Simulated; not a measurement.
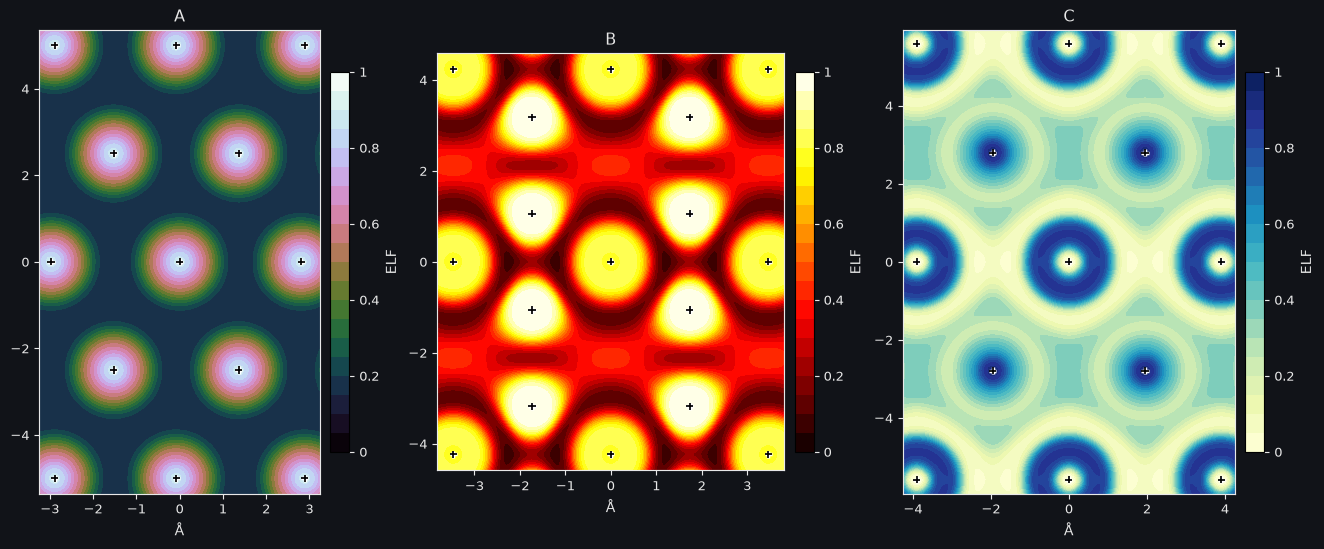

The ELF of 3 systems, each on a plane through atoms (crosses mark nuclei in the plane).

Level of theory: DFT PBEsol, scalar-relativistic, plane waves, PAW.

System 1: SrCd, the (101) plane of the conventional cell. Space group P4/mmm; changed on purpose from its base cell (strain -0.025 along x and y, +0.000 along z, atoms carried along).

System 2: Ag, the (110) plane of the conventional cell. Space group Imm2; changed on purpose from its base cell (atom 1 (Ag) moved +0.080 A towards its neighbour atom 2 (Ag) at 2.889 A); not relaxed (largest force 0.4 eV/Å); computed pressure about −3 GPa in this cell.

```cif
data_structure
_symmetry_space_group_name_H-M 'P 1'
_symmetry_Int_Tables_number 1
_cell_length_a 5.7788
_cell_length_b 8.1724
_cell_length_c 5.7788
_cell_angle_alpha 90.000
_cell_angle_beta 90.000
_cell_angle_gamma 90.000
_cell_volume 272.91
loop_
_atom_site_label
_atom_site_type_symbol
_atom_site_fract_x
_atom_site_fract_y
_atom_site_fract_z
_atom_site_occupancy
Ag1 Ag 0.00000 0.00000 0.51384 1
Ag2 Ag 0.50000 0.50000 0.01384 1
Ag3 Ag 0.50000 0.50000 0.50000 1
Ag4 Ag 0.00000 0.00000 0.00000 1
Ag5 Ag 0.25000 0.75000 0.75000 1
Ag6 Ag 0.75000 0.25000 0.25000 1
Ag7 Ag 0.75000 0.25000 0.75000 1
Ag8 Ag 0.25000 0.75000 0.25000 1
Ag9 Ag 0.75000 0.75000 0.75000 1
Ag10 Ag 0.25000 0.25000 0.25000 1
Ag11 Ag 0.25000 0.25000 0.75000 1
Ag12 Ag 0.75000 0.75000 0.25000 1
Ag13 Ag 0.50000 0.00000 0.50000 1
Ag14 Ag 0.00000 0.50000 0.00000 1
Ag15 Ag 0.00000 0.50000 0.50000 1
Ag16 Ag 0.50000 0.00000 0.00000 1
```

System 3: HfH$_{2}$, the (100) plane of the conventional cell. Space group I4/mmm.

### Match each panel to its system.

Panel A is system 2, Ag: the plane holds Ag. Ag–Ag (2.81 Å): the ELF is about 0.15 at the midpoint; no localised pair shows between them. Panel B is system 3, HfH$_{2}$: the plane holds Hf and H. Hf–H (2.03 Å): the ELF climbs to about 1 towards the hydrogen. Panel C is system 1, SrCd: the plane holds Sr and Cd. Sr–Cd (3.41 Å): the ELF is about 0.15 at the midpoint (no localised pair shows between them).

Wall time of the runs: PBEsol cell relaxation (3 atoms), 67 s on one thread; PBEsol single point (2 runs, 2 to 8 atoms), 16 s to 2.1 min each on 1 to 2 threads. They ran on Arm Neoverse V1. Launch command of the longest: `dft run input.yaml --threads 2 --pin off --max-ram 5120MiB --backend cpu --events-out ev --progress --plain --runs-dir out`. Each time covers all that its run computed. The hosts were shared, and the program was a development build.
